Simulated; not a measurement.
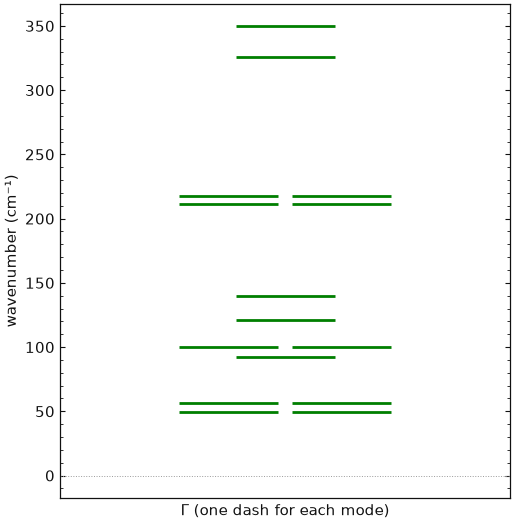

The plot gives the computed zone-centre optical phonon frequencies (the three acoustic modes are left out) for SrSnP, space group P4/nmm (No. 129).

The given structure:
```yaml
crystal:
  lattice:
    - [4.28138, 0.00000, 0.00000]
    - [0.00000, 4.28138, 0.00000]
    - [0.00000, 0.00000, 8.76987]
  atoms:
    - { symbol: Sr, position: [0.00000, 0.50000, 0.66820] }
    - { symbol: Sr, position: [0.50000, 0.00000, 0.33180] }
    - { symbol: Sn, position: [0.50000, 0.00000, 0.94893] }
    - { symbol: Sn, position: [0.00000, 0.50000, 0.05107] }
    - { symbol: P, position: [0.00000, 0.50000, 0.32976] }
    - { symbol: P, position: [0.50000, 0.00000, 0.67024] }
```

Method: harmonic phonon frequencies at the zone centre with atoms at rest in the given cell, without the long-range term of polar modes, the three translations left out, imaginary frequencies are negative; plane waves with PAW datasets, Γ-centred k mesh. Level: LDA, no spin polarisation.

- wave cutoff: 420 eV
- k mesh: 8×8×4
- occupations: Fermi–Dirac
- smearing width: 0.15 eV
- pressure: 0 GPa
- phonon method: linear response

> Are there unstable modes?

No frequency is imaginary, so the structure is stable to these displacements (zone-boundary modes weren't tested here).

> What is the highest frequency?

The highest mode lies at 349.9 cm⁻¹.

> List the optical modes with their degeneracies.

49.1 (×2), 56.5 (×2), 92.6, 99.7 (×2), 121.3, 139.8, 211.5 (×2), 217.8 (×2), 325.6, 349.9 cm⁻¹.

Keep in mind: metal sensitive to the k mesh.

Time and hardware: a run of the LDA phonon calculation behind this took 4.9 min of wall time on 2 threads of Intel Xeon at 2.5 GHz (Skylake/Cascade Lake), with a peak memory of 1.7 GiB. Launch command: `dft run input.yaml --threads 2 --pin off --max-ram 6144MiB --backend cpu --events-out ev --progress --plain --runs-dir out`. The host was shared with other jobs. The program was a development build.
